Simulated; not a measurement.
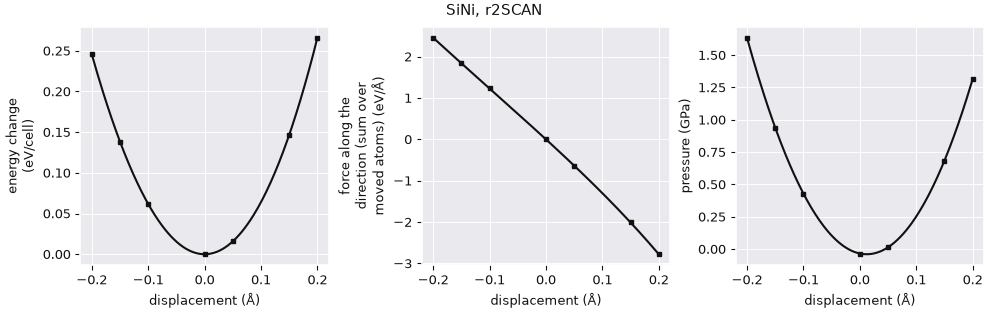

Plotted: energy change, force along the direction (sum over moved atoms) and pressure against displacement for SiNi, space group P2_13 (No. 198).

The given structure:
```
CELL_PARAMETERS angstrom
4.46481 0.00000 0.00000
0.00000 4.46481 0.00000
0.00000 0.00000 4.46481
ATOMIC_POSITIONS crystal
Si 0.84692 0.84692 0.84692
Si 0.65308 0.15308 0.34692
Si 0.34692 0.65308 0.15308
Si 0.15308 0.34692 0.65308
Ni 0.14873 0.14873 0.14873
Ni 0.35127 0.85127 0.64873
Ni 0.64873 0.35127 0.85127
Ni 0.85127 0.64873 0.35127
```

How it was computed, with an electronic-structure code: one atom of a crystal moved along a line, all else fixed, by plane-wave density functional theory with PAW datasets, free energies less that of the undisturbed cell, pressure positive in compression; scalar-relativistic. Level: r2SCAN, no spin polarisation.

- wave cutoff: 500 eV
- k mesh: 10×10×10
- occupations: Gaussian
- smearing width: 0.15 eV
- k shift: (0, 0, 0) (mesh steps)
- start: relaxed
- moved atom: 1
- direction: (0.5774, 0.5774, 0.5774) (Cartesian unit vector)

> Does the undistorted structure sit at the bottom of the curve?

Yes: the energy rises on both sides of the starting structure, which is therefore a minimum along this path.

> Read off the course of the force along the direction (sum over moved atoms).

It falls from 2.46 eV/Å at displacement −0.20 Å to −2.78 eV/Å at 0.20 Å, and changes sign near 0.00 Å.

> How does the pressure vary with displacement?

It goes from 1.635 GPa at displacement −0.20 Å to 1.315 GPa at 0.20 Å, not monotonically, with a low of −0.034 GPa at 0.00 Å.

> What does the calculation give for the harmonic force constant k (E = k x²/2 near the start)?

12.5 eV/Å².

Keep in mind: no spin polarisation, a magnetic state may lie lower.

Timing: 7 of the runs behind this (r2SCAN single point; inputs of 8 atoms) needed 29 to 62 s of wall time each (median 53 s), on 2 threads of Intel Xeon 6975P-C (Granite Rapids). Launch command: `dft run input.yaml --threads 2 --pin off --max-ram 5120MiB --backend cpu --events-out ev --progress --plain --runs-dir out`. The hosts were shared, so the times are rough. The program was a development build.
